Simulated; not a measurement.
ZnPt$_{3}$. A set of calculations on one system.

Space group Pm-3m; the calculation finds a residual pressure of about 6 GPa at this fixed cell.

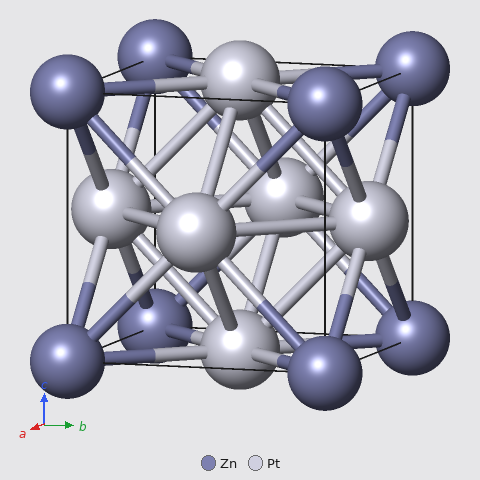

The conventional cell.

```
CELL_PARAMETERS angstrom
3.89300 0.00000 0.00000
0.00000 3.89300 0.00000
0.00000 0.00000 3.89300
ATOMIC_POSITIONS crystal
Zn 0.00000 0.00000 0.00000
Pt 0.00000 0.50000 0.50000
Pt 0.50000 0.00000 0.50000
Pt 0.50000 0.50000 0.00000
```

Level of theory: DFT PBE, scalar-relativistic, plane waves, PAW.

Core electrons are frozen (PAW), so the maps are meaningful between the atoms, not at the nuclei.

### 1. Bonding charge

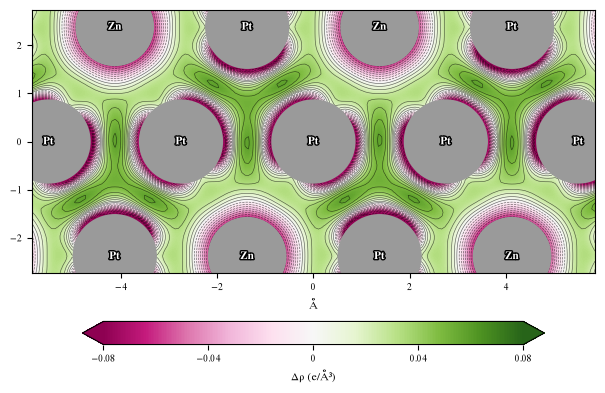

Bonding charge density, ρ(crystal) − Σ ρ(neutral atoms): a map on the (111) plane of the conventional cell, with grey discs over the atomic cores. Cores are masked to 0.8 Å (Zn) and 0.9 Å (Pt).

Question: Describe the bonding charge.

Answer: Pt–Pt (2.75 Å): Δρ is +0.06 e/Å³ at the midpoint.
Pt–Zn (2.75 Å): Δρ is +0.03 e/Å³ at the midpoint.
Over the whole cell, outside the masked cores, the largest gain, 0.06 e/Å³, lies 1.4 Å from a platinum nucleus, and the largest loss lies at the edge of the masked core of Pt.
The rearranged charge, half the integral of |Δρ|, is about 0.28 e an atom.
Bader charges: Zn +0.76 and Pt −0.25 e. Among metals such charges hang on how the charge between the atoms is shared out.

### 2. States by energy

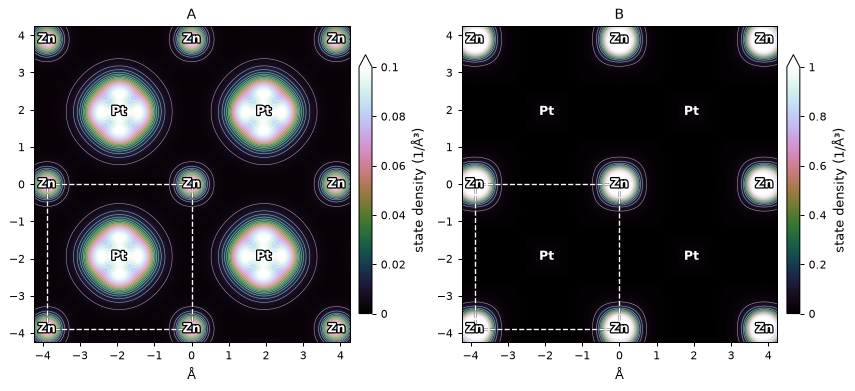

ZnPt$_{3}$: densities of the states in two energy windows, on the (100) plane of the conventional cell.

Question: The windows, about the Fermi level, are −10.2 to −6.8 eV and −1.2 to 0.0 eV. Which panel shows which?

Answer: Panel A: −1.2 to 0.0 eV, the filled states just under the Fermi level, mainly Pt 5d (90 %).
Panel B: −10.2 to −6.8 eV, the lower third of the occupied valence band, mainly Zn 3d (70 %), Pt 6s (15 %) and Pt 5d (15 %).
The characters are Löwdin shares on a minimal set of atomic orbitals.

### 3. Change of volume

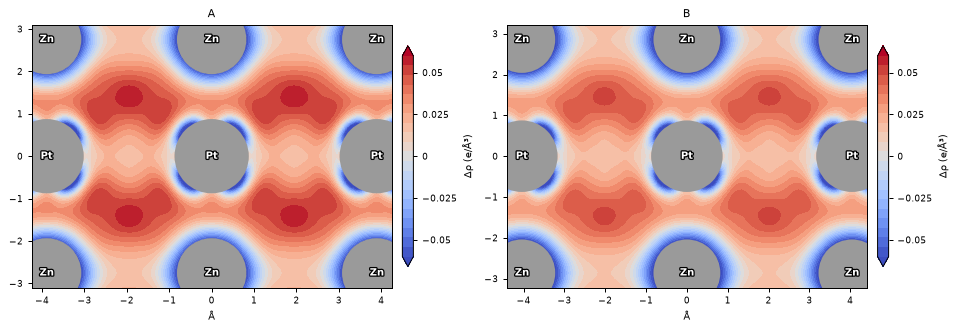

ZnPt$_{3}$: deformation density on the (110) plane of the conventional cell at two volumes, with the same fractional coordinates and one colour scale. Grey discs cover the cores.

Question: Which panel is the larger cell, by how much, and what changes?

Answer: B is the larger cell: B has 112 % of the volume of A.
- From A to B, Pt–Zn goes from 2.75 to 2.86 Å, and Δρ at its midpoint from +0.03 to +0.02 e/Å³.
- The pressure is 6 GPa in A and −14 GPa in B.
- The rearranged charge is 0.28 e an atom in A and 0.28 e in B.

### 4. Moving an atom

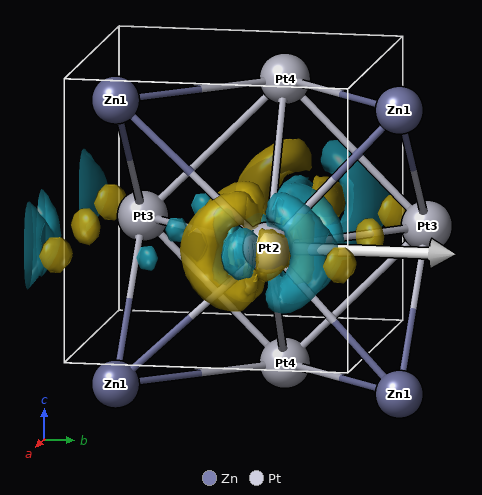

Pt2 was moved by 0.15 Å along [0 1 0] in the axes of the cell drawn (arrow, not to scale). Change of the density less the rigid motion of the neutral atom's own density: yellow surfaces at +0.02 and cyan ones at −0.02 e/Å³, in the cell of the calculation (origin moved) seen slightly off an axis.

Question: Describe the electronic response.

Answer: About 0.16 e is rearranged in the cell. Outside the cores the largest gain lies at the edge of the masked core of Pt, and the largest loss lies there too, on other sides.

Question: What restoring force does the calculation give for this move?

Answer: The force on it changes by 1.56 eV/Å along the move, against it: a stiffness of about 10 eV/Å² for this sublattice shift.

### 5. Putting it together

The two pressures give a mean stiffness −ΔP/Δln V of about 183 GPa over this range, with the atoms held at their fractional positions.

Run times: 4 timed runs behind this (inputs of 4 atoms) needed 11 s to 2.4 min of wall time each, on one thread of Arm Neoverse N1. Launch command: `dft run input.yaml --threads 1 --pin off --max-ram 2560MiB --backend cpu --events-out ev --progress --plain --runs-dir out`. The hosts were shared, so the times are rough. The program was a development build.
